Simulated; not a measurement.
## Single-point calculation of Au (part 2 of 2)

The same run, continued: Au (slab, 10 atoms in the cell); DFT r2SCAN, scalar-relativistic, plane waves, PAW, no spin polarisation; cutoff 500 eV, 12×9×1 k-mesh, Gaussian smearing of 0.1 eV. The structure derives from an entry of the Crystallography Open Database.

Geometry of the input (Å; fractional positions):
```
2.9161  0.0000  0.0000
0.0000  4.1240  0.0000
0.0000  0.0000  28.1226
Au 0.5000  0.5000  0.2667
Au 0.0000  0.0000  0.3185
Au 0.5000  0.5000  0.3704
Au 0.0000  0.0000  0.4222
Au 0.5000  0.5000  0.4741
Au 0.0000  0.0000  0.5259
Au 0.5000  0.5000  0.5778
Au 0.0000  0.0000  0.6296
Au 0.5000  0.5000  0.6815
Au 0.0000  0.0000  0.7333
```

## Output, continued
```
  k-point 0: bands = ["-99.7766", "-99.7755", "-99.7605", "-99.7542", "-99.7381", "-99.7380", "-99.6191", "-99.6191", "-99.0579", "-99.0579", "-50.7377", "-50.7098", "-50.6896", "-50.6786", "-50.6627", "-50.6514", "-50.6302", "-50.6211", "-50.6183", "-50.6060", "-50.5939", "-50.5892", "-50.5788", "-50.5647", "-50.5590", "-50.5589", "-50.5516", "-50.5432", "-50.4852", "-50.4851", "-50.4733", "-50.4720", "-50.4416", "-50.4416", "-49.9311", "-49.9311", "-49.9214", "-49.9214", "-49.8987", "-49.8987", "-1.7744", "-1.1252", "-0.1966", "0.7990", "0.8455", "1.1045", "1.1242", "1.4725", "1.5189", "1.6504", "1.9751", "2.0027", "2.3507", "2.4754", "2.4800", "2.7452", "2.7632", "2.8322", "2.9783", "3.0406", "3.0691", "3.0876", "3.2186", "3.2437", "3.2676", "3.2715", "3.6181", "3.6606", "3.6746", "3.6811", "3.9003", "3.9031", "4.0250", "4.1431", "4.1581", "4.3345", "4.3818", "4.4586", "4.4657", "4.4874", "4.6120", "4.7503", "4.9065", "4.9283", "5.1023", "5.1166", "5.3138", "5.4452", "5.4464", "5.5716", "5.6630", "5.7395", "5.9026", "5.9623", "6.2171", "7.3063", "8.7121", "9.6290", "10.2853", "10.9739", "11.7405", "12.6484", "12.7206", "12.8220", "13.4021", "13.7603", "14.4601", "14.4990", "15.2937", "15.5607", "15.6246", "16.4483", "16.4586", "16.9336"]
  k-point 1: bands = ["-99.7764", "-99.7754", "-99.7605", "-99.7545", "-99.7381", "-99.7381", "-99.6191", "-99.6191", "-99.0579", "-99.0579", "-50.7336", "-50.7134", "-50.7023", "-50.6841", "-50.6473", "-50.6466", "-50.6381", "-50.6162", "-50.6124", "-50.6045", "-50.5986", "-50.5854", "-50.5782", "-50.5661", "-50.5608", "-50.5592", "-50.5527", "-50.5453", "-50.4860", "-50.4855", "-50.4724", "-50.4717", "-50.4419", "-50.4419", "-49.9312", "-49.9312", "-49.9217", "-49.9217", "-49.8984", "-49.8984", "-1.6323", "-1.0008", "-0.1236", "0.7574", "0.8844", "1.1518", "1.1601", "1.3676", "1.4523", "1.6167", "1.8556", "1.9412", "2.3785", "2.6911", "2.6919", "2.7217", "2.7883", "2.9205", "2.9774", "3.0291", "3.0914", "3.2204", "3.2457", "3.2698", "3.3557", "3.4067", "3.4713", "3.6223", "3.6308", "3.7536", "3.7585", "3.8009", "4.0487", "4.2244", "4.2247", "4.3222", "4.3932", "4.3983", "4.4329", "4.5592", "4.6682", "4.6931", "4.9020", "4.9977", "5.0135", "5.0644", "5.3854", "5.4227", "5.4247", "5.5674", "5.6184", "5.7265", "5.8804", "5.8813", "6.2128", "7.3436", "8.6174", "8.7919", "9.8300", "10.3578", "11.3782", "12.0403", "12.7497", "13.0758", "13.1093", "14.0265", "14.3113", "14.3458", "15.2031", "15.3721", "16.2056", "16.7451", "17.1483", "17.4108"]
  k-point 2: bands = ["-99.7759", "-99.7751", "-99.7602", "-99.7553", "-99.7382", "-99.7381", "-99.6191", "-99.6191", "-99.0579", "-99.0579", "-50.7251", "-50.7215", "-50.7156", "-50.6940", "-50.6528", "-50.6324", "-50.6236", "-50.6100", "-50.6097", "-50.6003", "-50.5973", "-50.5852", "-50.5767", "-50.5677", "-50.5665", "-50.5599", "-50.5558", "-50.5512", "-50.4867", "-50.4860", "-50.4713", "-50.4711", "-50.4427", "-50.4427", "-49.9314", "-49.9314", "-49.9223", "-49.9223", "-49.8978", "-49.8978", "-1.2163", "-0.6422", "0.0720", "0.6543", "1.0060", "1.0416", "1.2274", "1.2775", "1.3027", "1.6707", "1.7595", "1.9573", "2.4922", "2.6862", "2.7571", "2.8524", "2.9163", "3.0432", "3.1021", "3.1723", "3.2295", "3.2442", "3.2773", "3.2874", "3.3856", "3.4443", "3.5363", "3.5684", "3.6176", "3.6868", "3.8278", "3.8872", "4.1551", "4.1634", "4.1818", "4.2323", "4.4199", "4.4796", "4.5321", "4.5703", "4.7171", "4.7731", "4.8132", "4.8219", "5.0783", "5.1447", "5.3299", "5.3529", "5.4196", "5.4518", "5.6693", "5.6931", "5.8018", "5.8081", "6.1976", "6.9558", "7.5288", "8.1046", "9.1309", "9.3938", "10.6998", "10.7550", "12.3511", "12.5159", "13.3875", "13.5421", "14.0217", "15.0235", "15.1072", "15.6558", "16.8855", "16.9921", "17.2131", "17.8902"]
  k-point 34: bands = ["-99.7710", "-99.7710", "-99.7546", "-99.7546", "-99.7346", "-99.7346", "-99.6154", "-99.6154", "-99.0541", "-99.0541", "-50.7439", "-50.7439", "-50.7217", "-50.7217", "-50.6896", "-50.6896", "-50.6674", "-50.6674", "-50.6299", "-50.6299", "-50.6246", "-50.6246", "-50.6090", "-50.6090", "-50.5873", "-50.5873", "-50.5767", "-50.5767", "-50.5333", "-50.5333", "-50.4858", "-50.4858", "-50.4670", "-50.4670", "-50.0380", "-50.0380", "-49.9145", "-49.9145", "-49.8901", "-49.8901", "0.6411", "0.6411", "1.1314", "1.1314", "1.6977", "1.6977", "1.8603", "1.8603", "2.0841", "2.0841", "2.2860", "2.2860", "2.5626", "2.5626", "2.7165", "2.7165", "2.8413", "2.8413", "2.9860", "2.9860", "3.0832", "3.0832", "3.1944", "3.1944", "3.3098", "3.3098", "3.5097", "3.5097", "3.9151", "3.9151", "4.0645", "4.0645", "4.4144", "4.4144", "4.6233", "4.6233", "4.7698", "4.7698", "5.3596", "5.3596", "5.5658", "5.5658", "5.5790", "5.5790", "5.6740", "5.6740", "5.8069", "5.8069", "5.9227", "5.9227", "7.7325", "7.7325", "8.9479", "8.9479", "10.2806", "10.2806", "10.9579", "10.9579", "10.9806", "10.9806", "11.2282", "11.2282", "11.4241", "11.4241", "11.9695", "11.9695", "12.3627", "12.3627", "13.4087", "13.4087", "14.9549", "14.9549", "16.2466", "16.2466"]
```

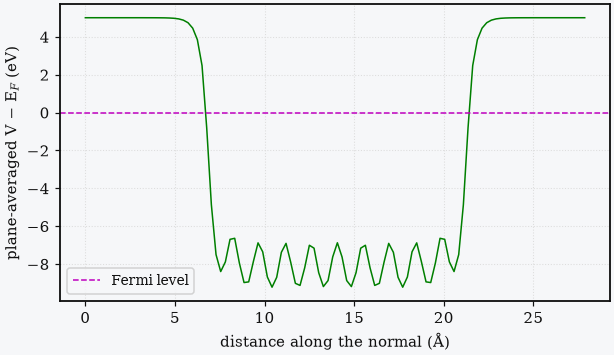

**Figure 1.** Plane average of the electrostatic potential energy of an electron across the cell, from the Fermi level. The vacuum level lies 5.01 eV above the Fermi level.

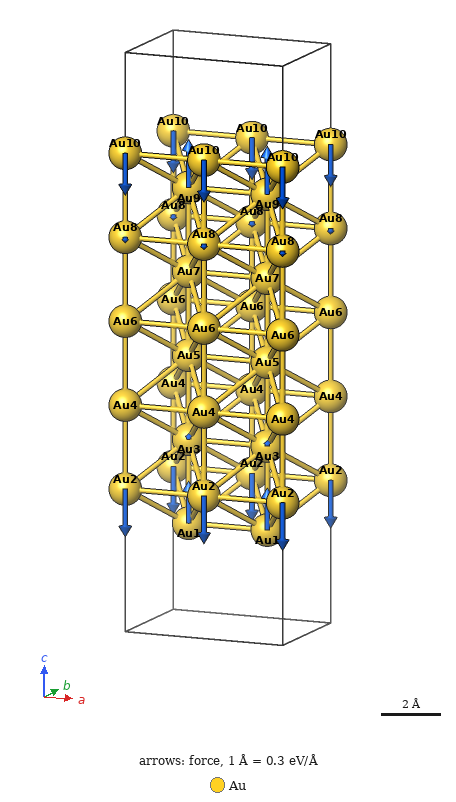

**Figure 2.** Forces on the atoms as blue arrows (ball-and-stick view of the 2 × 1 repeat of the cell, with the vacuum cut short, seen slightly off an axis; atoms are numbered from 1 in the order of the input); the smallest are left out. The largest act on Au2, Au9 (0.51 eV/Å); Au1, Au10 (0.45 eV/Å). The geometry is not a stationary point of this energy.

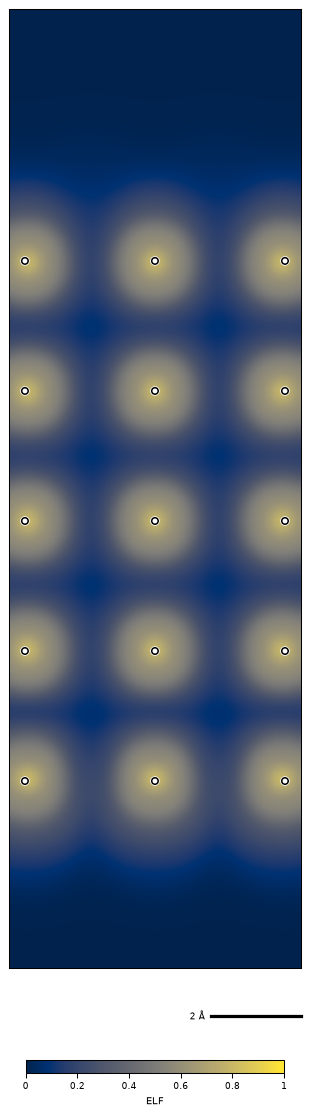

**Figure 3.** ELF on the (010) plane of the calculation cell, a cut from vacuum to vacuum. Circles mark the nuclei in the plane (Au). The section cuts through Au sites. Au–Au (2.92 Å): the ELF is about 0.20 at the midpoint (no localised pair between them). The strong features right at Au lie inside the PAW spheres (semicore, d or f shells) and say nothing about bonding. The plotted fields are those of the smooth pseudo-waves, so they aren't physical inside the PAW spheres.

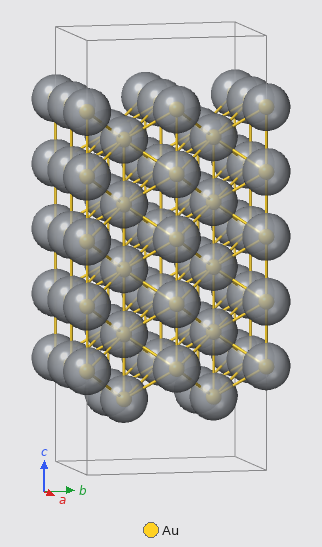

**Figure 4.** Isosurface of the valence charge density (pseudo) at 0.6 e/Å³ (grey), seen slightly off an axis. Sticks mark near contacts. At this value the density breaks into separate islands; it holds about 80 % of the electrons treated as valence (semicore included). It is pinched off along the Au–Au (2.92 Å) contacts. On the grid the lowest density along these lines, outside the cores, is 0.25 e/Å³ (Au–Au, 2.92 Å).

Run time: the r2SCAN single point behind this (10 atoms in its input) took 3.4 min of wall time on 2 threads of Arm Neoverse V1, with a peak memory of 2 GiB. The command was `dft run input.yaml --threads 2 --pin off --max-ram 5120MiB --backend cpu --events-out ev --progress --plain --runs-dir out`. The host was shared, and the program was a development build.
